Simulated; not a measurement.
Take the following structure.

```yaml
crystal:
  lattice:
    - [4.05369, 0.00000, 0.00000]
    - [0.00000, 4.46908, 0.00000]
    - [0.00000, 0.00000, 31.86973]
  atoms:
    - { symbol: Sn, position: [0.75000, 0.62056, 0.45441] }
    - { symbol: S, position: [0.25000, 0.01586, 0.46558] }
    - { symbol: S, position: [0.75000, 0.51586, 0.53442] }
    - { symbol: Sn, position: [0.25000, 0.12056, 0.54559] }
```

Q: What would you see if this were drawn?

A: The material is SnS. Atoms per cell: 4 (2 Sn, 2 S). The Sn atoms are each bonded to three S in a trigonal pyramidal arrangement at 2.59 to 2.71 Å. S is coordinated by three Sn in a trigonal pyramidal arrangement at 2.59 to 2.71 Å. The contacts within bonding distance build SnS layers parallel to (001).

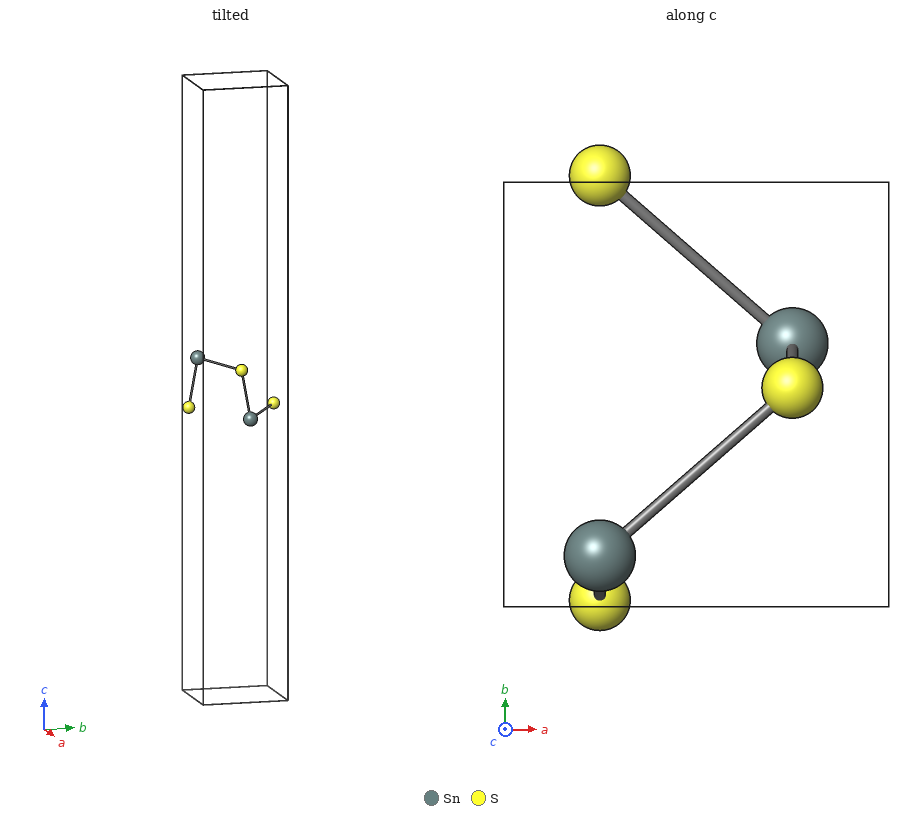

Crystal structure, ball-and-stick style, seen slightly off an axis and along the c axis. One simulation cell is framed, with atoms on its boundary repeated.

Its origin is a structure based on an entry of the Crystallography Open Database, from which a slab or single sheet was cut. The cell was then strained or its atoms displaced on purpose. The atoms were relaxed in a fixed cell with the program, DFT PBE+D3(BJ), scalar-relativistic, plane waves, PAW.

The PBE+D3(BJ) relaxation behind this (4 atoms in its input) took 66 s of wall time on 2 threads of AMD EPYC 7R43 (Zen 3), with a peak memory of 0.87 GiB. The command was `dft run input.yaml --threads 2 --pin off --max-ram 5120MiB --backend cpu --events-out ev --progress --plain --runs-dir out`. The host was shared, so the time is rough. The program was a development build.
